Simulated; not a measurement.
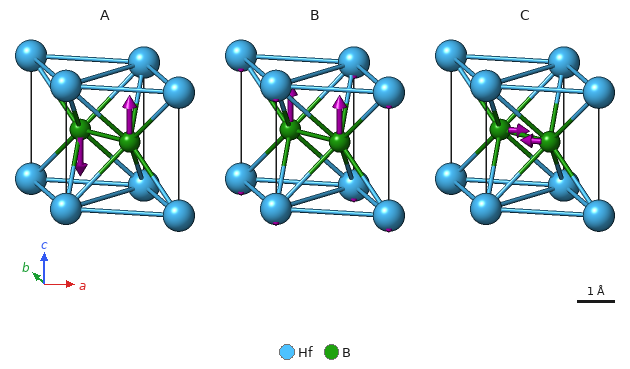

Three optical modes of crystalline HfB2 at the zone centre, in no order (one member of each degenerate set). The purple arrows give the relative displacements of the atoms. Style: ball-and-stick. Shown: the cell of the calculation, slightly off an axis.

Method: DFT PBE, scalar-relativistic, plane waves, PAW. Settings: plane-wave cutoff 420 eV; k-point mesh 18 × 18 × 14; occupations fermi dirac; smearing width 0.15 eV; no spin polarisation.

The frequencies depend somewhat on the k-mesh and the smearing.

### Rank the modes by frequency, softest first.

B (462 cm⁻¹), A (534 cm⁻¹), C (797 cm⁻¹). B, A₂u: The B sublattice moves against the Hf sublattice, along c; the kinetic energy is shared as B 89 %, Hf 11 %. A, B₁g: The Hf atoms stay at rest; all motion is along c; atoms of one kind move against one another, with no net shift of their sublattice. C, E₂g: The Hf atoms stay at rest; all motion is along a; atoms of one kind move against one another, with no net shift of their sublattice; it stretches short B–B bonds (1.82 Å). The crystal is metallic in this run.
